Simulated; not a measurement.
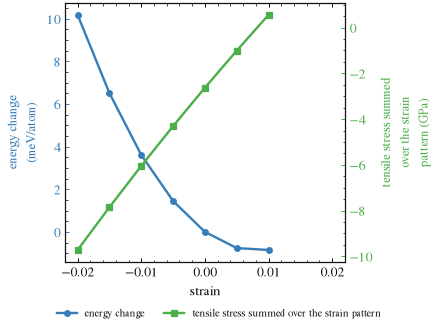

The figure shows the energy change and tensile stress summed over the strain pattern against strain for AlRu, space group Pm-3m (No. 221).

The given structure:
```xyz
2
Lattice="2.9916 0.0000 0.0000 0.0000 2.9916 0.0000 0.0000 0.0000 2.9916" Properties=species:S:1:pos:R:3 pbc="T T T"
Al    0.0000    0.0000    0.0000
Ru    1.4958    1.4958    1.4958
```

Computed with an electronic-structure code: homogeneous strain of a crystal along one Voigt pattern with engineering shear, fractional coordinates fixed, by plane-wave density functional theory with PAW datasets, free energies less that of the undisturbed cell; scalar-relativistic. Level: PBE, no spin polarisation.

```tsv
setting	value
wave cutoff	420 eV
k mesh	16×16×16
occupations	Gaussian
smearing width	0.15 eV
k shift	(0, 0, 0) (mesh steps)
start	as given
strain pattern	(0, 0, 1, 0, 0, 0) (xx yy zz yz xz xy with engineering shear)
```

The points at strain 0.0150, 0.0175 and 0.0200 are left out of the plot. What values does the calculation give there?

| strain | energy change (meV/atom) | tensile stress summed over the strain pattern (GPa) |
| --- | --- | --- |
| 0.0150 | −0.30 | 2.1 |
| 0.0175 | 0.21 | 2.8 |
| 0.0200 | 0.87 | 3.5 |

Limits of the calculation: reference crystal is not relaxed.

Cost: 10 of the runs behind this (PBE single point; inputs of 2 atoms) needed 3.1 to 11 s of wall time each (median 7.9 s), on one thread of Intel Xeon at 2.7 GHz. Launch command: `dft run input.yaml --threads 1 --pin off --max-ram 2560MiB --backend cpu --events-out ev --progress --plain --runs-dir out`. The hosts were shared, and the program was a development build.
